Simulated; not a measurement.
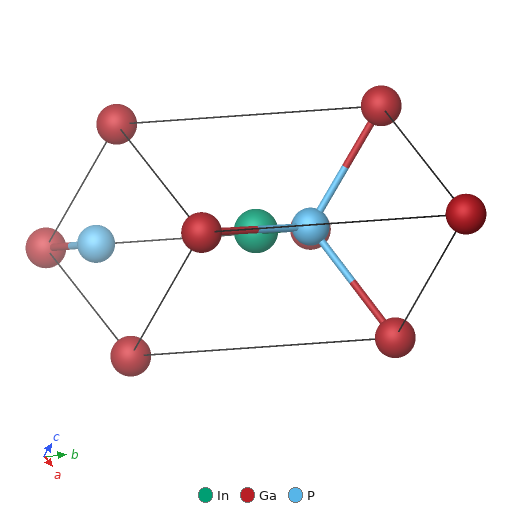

System: InGaP₂, space group R3m (No. 160). The picture shows the cell.

The given structure:
```
CELL_PARAMETERS angstrom
2.02737 1.17050 6.63434
-2.02737 1.17050 6.63434
0.00000 -2.34101 6.63434
ATOMIC_POSITIONS crystal
In 0.50025 0.50025 0.50025
Ga 0.00022 0.00022 0.00022
P 0.11958 0.11958 0.11958
P 0.62996 0.62996 0.62996
```

Method: one atom of a crystal moved along a line, all else fixed, by plane-wave density functional theory with PAW datasets, free energies less that of the undisturbed cell, pressure positive in compression; scalar-relativistic. Level: r2SCAN, no spin polarisation.

- wave cutoff: 500 eV
- k mesh: 12×12×12
- occupations: Gaussian
- smearing width: 0.05 eV
- k shift: (0, 0, 0) (mesh steps)
- start: as given
- moved atom: 2
- direction: (1, 0, 0) (Cartesian unit vector)

Predict the energy change, force along the direction (sum over moved atoms), pressure and gap on the k mesh against displacement. The displacement takes the values −0.20, −0.10, 0.00, 0.15 Å.

The energy rises on both sides of the starting structure, which is therefore the lowest of these points. The energy change is 0.1445 eV/cell at displacement −0.20 Å and 0.0808 eV/cell at 0.15 Å; the lowest computed point is at displacement 0.00 Å (0.0000 eV/cell), and no other minimum shows. The force along the direction (sum over moved atoms) falls from 1.46 eV/Å at displacement −0.20 Å to −1.09 eV/Å at 0.15 Å, and changes sign near 0.00 Å. The pressure goes from −1.412 GPa at displacement −0.20 Å to −1.644 GPa at 0.15 Å, not monotonically, with a low of −1.937 GPa at 0.00 Å. The gap on the k mesh stays open and runs from 0.823 eV at displacement −0.20 Å to 0.852 eV at 0.15 Å, with its largest value, 0.946 eV, at 0.00 Å.

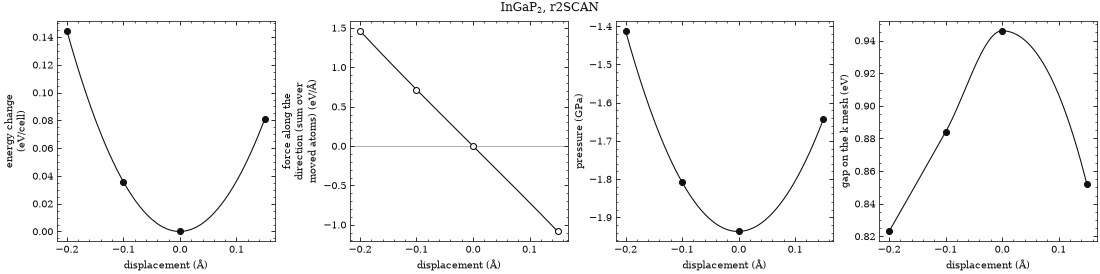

Note: reference crystal is not relaxed.

Cost: 4 of the runs behind this (r2SCAN single point; inputs of 4 atoms) took 95 s to 6.8 min of wall time each, on 1 to 2 threads of Arm Neoverse V2 or Intel Xeon at 2.5 GHz (Skylake/Cascade Lake). Launch command of the longest: `dft run input.yaml --threads 2 --pin off --max-ram 5120MiB --backend cpu --events-out ev --progress --plain --runs-dir out`. The hosts were shared, so the times are rough. The program was a development build.
